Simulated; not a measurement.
A periodic structure is given below.

```
Zn Se S
1.0
     3.90750    0.00000    0.00000
    -1.95375    3.38399    0.00000
     0.00000    0.00000   19.15096
Zn Se S
6 3 3
Cartesian
  1.9537 1.1280 6.3120
  0.0000 2.2560 3.2612
  0.0000 2.2560 12.6956
  0.0000 0.0000 9.6449
  0.0000 0.0000 19.0793
  1.9537 1.1280 16.0285
  0.0000 2.2560 0.8070
  0.0000 0.0000 7.1907
  1.9537 1.1280 13.5743
  1.9537 1.1280 4.3581
  0.0000 2.2560 10.7417
  0.0000 0.0000 17.1254
```

Describe what this structure looks like.

Answer. The structure is one of Zn₂SeS. It belongs to space group R3m (No. 160) and has a rhombohedral (trigonal R) lattice. With Z = 3, the cell contains 6 Zn, 3 Se, 3 S. Se bonds to four Zn in a tetrahedral arrangement at 2.42 to 2.45 Å. About every S there are four Zn in a distorted tetrahedral arrangement at 1.95 to 2.51 Å. Zn takes two kinds of site: 3a with three Se and one S in a distorted tetrahedral arrangement (2.42 Å to Se, 1.95 Å to S); 3a with three S and one Se in a distorted tetrahedral arrangement (2.51 Å to S, 2.45 Å to Se). The bonds build a three-dimensional framework.

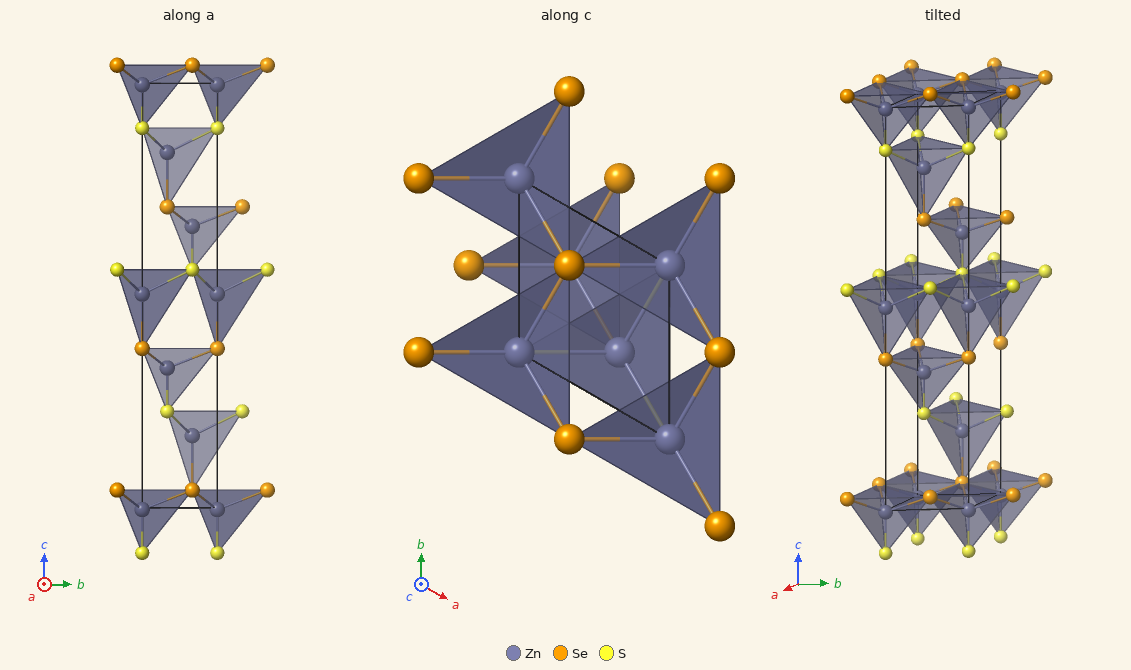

Polyhedral drawing of the structure, looking along the a axis, along the c axis and slightly off an axis. The conventional unit cell is drawn as a box. A few atoms beyond the faces are included.

Origin of the cell: a structure listed in the Materials Project. The cell was then strained or its atoms displaced on purpose. A calculation with the program used it as input.

At this level of theory the cell isn't at rest (force components up to 6.4 eV/Å), so its distances can differ from those at equilibrium, the more so the softer the solid.

Time and hardware: the PBEsol single point behind this (4 atoms in its input) took 19 s of wall time on one thread (processor not recorded). The program was a development build.
